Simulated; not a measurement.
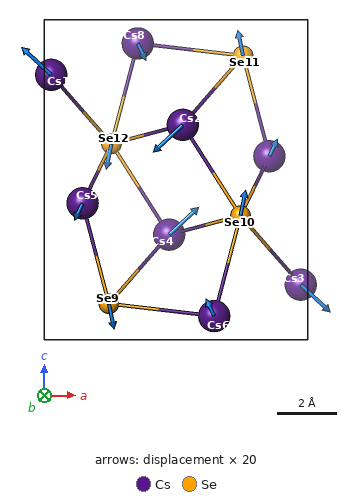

This is a relaxation of solid Cs₂Se (built on the database_62 type). The starting structure is drawn; blue arrows show the displacements (the part carried along by the change of the cell is left out), 20 times their true length.

The picture is a ball-and-stick view of the cell of the calculation, seen along the b axis.

Case: structure listed in a database for this formula (Pnma, No. 62).

Theory: DFT PBE, scalar-relativistic, plane waves, PAW.

The input:
```yaml
crystal:
  lattice:
    - [8.96443388, 0.0, 0.0]
    - [0.0, 5.54345983, 0.0]
    - [0.0, 0.0, 10.89023568]
  atoms:
    - { symbol: Cs, position: [0.02594722, 0.25, 0.82824615] }
    - { symbol: Cs, position: [0.52594722, 0.25, 0.67175385] }
    - { symbol: Cs, position: [0.97405278, 0.75, 0.17175385] }
    - { symbol: Cs, position: [0.47405278, 0.75, 0.32824615] }
    - { symbol: Cs, position: [0.1451203, 0.25, 0.42644728] }
    - { symbol: Cs, position: [0.6451203, 0.25, 0.07355272] }
    - { symbol: Cs, position: [0.8548797, 0.75, 0.57355272] }
    - { symbol: Cs, position: [0.3548797, 0.75, 0.92644728] }
    - { symbol: Se, position: [0.24521977, 0.25, 0.11226708] }
    - { symbol: Se, position: [0.74521977, 0.25, 0.38773292] }
    - { symbol: Se, position: [0.75478023, 0.75, 0.88773292] }
    - { symbol: Se, position: [0.25478023, 0.75, 0.61226708] }
basis:
  ecutwfc: 420
kpoints:
  mp_grid: { grid: [4, 6, 4] }
hamiltonian:
  xc: pbe
scf:
  occupations: { method: gaussian, width: 0.02 }
output:
  forces: true
  stress: true
  eigenvalues: true
relax:
  adjacent_minimum: "off"
  f_tol: 0.01
  max_steps: 80
  cell: { stress_tol: 0.05 }
```

Command:
```bash
dft run input.yaml --threads 1 --pin off --max-ram 2560MiB --backend cpu --events-out ev --progress --plain --runs-dir out
```

> What did the optimiser do to the structure, and how much energy did it gain?

After 4 accepted moves (5 points after the start) the energy has fallen by 22.1 meV per cell of the calculation. The largest force component goes from 0.017 to 0.0071 eV/Å. Pressure: 0.35 GPa at the start and 0.00 GPa at the end. At 1 point the geometry stayed and the basis and grid were re-selected for the new cell (energy shift of 0.1 meV per cell of the calculation at most each time). The largest moves relative to the cell, 0.070 Å, are those of Cs1, Cs2, Cs3 and Cs4. Cs3 goes along [3 0 −2]. Largest moves by element: Cs 0.070 Å, Se 0.046 Å. The drawn cell changes as follows: a 8.964 → 9.123 Å (+1.8 %), b 5.543 → 5.607 Å (+1.1 %), c 10.890 → 10.934 Å (+0.4 %); the volume changes by +3.3 %. Near-neighbour distances that change, for instance: Cs1–Se12 4.174 → 4.291 Å, Cs5–Se9 3.537 → 3.574 Å, Cs5–Se10 3.610 → 3.641 Å, Cs5–Se12 3.570 → 3.597 Å. The space group stays Pnma (No. 62). Cost: 5.8 min on 1 thread of Intel(R) Xeon(R) 6975P-C (Granite Rapids) (shared host), peak memory 1.5 GiB.
